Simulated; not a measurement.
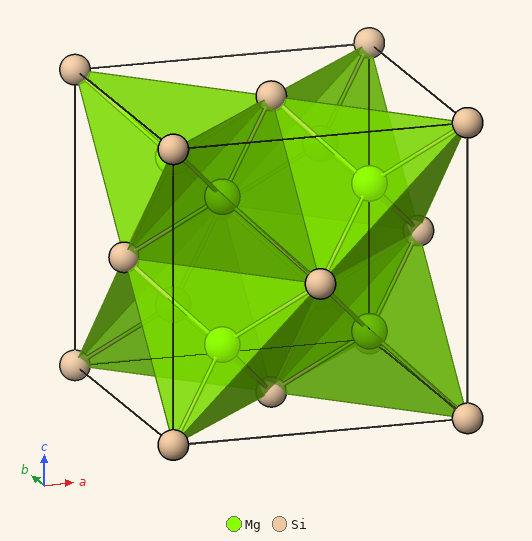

The image is a polyhedral drawing of a crystal, viewed slightly off an axis. The drawn cell (a repeat of the simulation cell) is outlined; an atom on or near a face, edge or corner is repeated at each equivalent position. Cell: a = 6.390 Å, b = 6.390 Å, c = 6.326 Å, α = 90.00°, β = 90.00°, γ = 90.00°.

- Formula: Mg$_{2}$Si.
- Strictly the space group is I4/mmm (No. 139, within 0.01 Å). It is a distorted form of a face-centred cubic structure, space group Fm-3m (No. 225) within 0.25 Å: antifluorite.
- In the cell are 8 Mg, 4 Si, which makes 4 formula units.
- The polyhedra are MgSi4 tetrahedra; they share corners and edges.
- Mg bonds to four Si in a tetrahedral arrangement at about 2.8 Å. The neighbours of Si are eight Mg in a cubic arrangement at about 2.8 Å.
- The bonds build a three-dimensional framework.

The structure was taken from a structure as deposited in the Crystallography Open Database. The cell was then strained or its atoms displaced on purpose. It was run through an electronic-structure code as a DFT input.

Run time: the run behind this (3 atoms in its input) needed 6.4 s on one thread of Arm Neoverse V1, with a peak memory of 0.37 GiB. Command: `dft run input.yaml --threads 1 --pin off --max-ram 6144MiB --backend cpu --events-out ev --progress --plain --runs-dir out`. The host was shared with other jobs. The program was a development build.
